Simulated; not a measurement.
The compound is LiC₆ (space group P6/mmm, No. 191), taken as the geometry relaxed with DFT PBE, scalar-relativistic, plane waves, PAW.

Space group P6/mmm (No. 191). a = 4.324 Å, b = 4.324 Å, c = 3.748 Å, α = 90.00°, β = 90.00°, γ = 120.00°

| atom | site | symmetry | x | y | z |
| --- | --- | --- | --- | --- | --- |
| Li | 1a | 6/mmm | 0.0000 | 0.0000 | 0.0000 |
| C | 6k | m2m | 0.0000 | 0.3336 | 0.5000 |

Bonds are taken as C–C below 1.6 Å; Li is left out of the net, as the electropositive filling of the structure. Atoms with one bond or none are removed and atoms with two bonds are replaced by edges, until no such atom is left.

Derive the underlying net.

The result is a uninodal 3-connected, two-periodic (layers) net: C is a 3-connected node. It is the hcb net, known from graphene. The layers lie parallel to (001).

```json
{"node": "C", "links": "3", "point symbol": "6³", "coordination sequence": "3 6 9 12"}
```

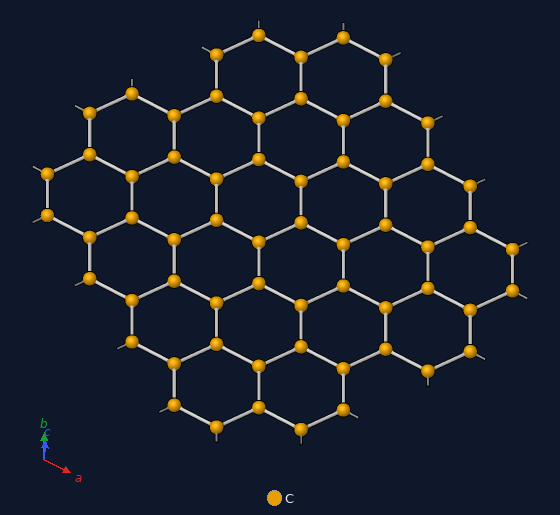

Nodes are coloured by topological kind. One layer is drawn. Edges to nodes outside the piece are drawn as stubs.

Time and hardware: the PBE cell relaxation behind this (7 atoms in its input) needed 11 s on 2 threads of AMD EPYC 9R45 (Zen 5). Launch command: `dft run input.yaml --threads 2 --pin off --max-ram 5120MiB --backend cpu --events-out ev --progress --plain --runs-dir out`. The host was shared, and the program was a development build.
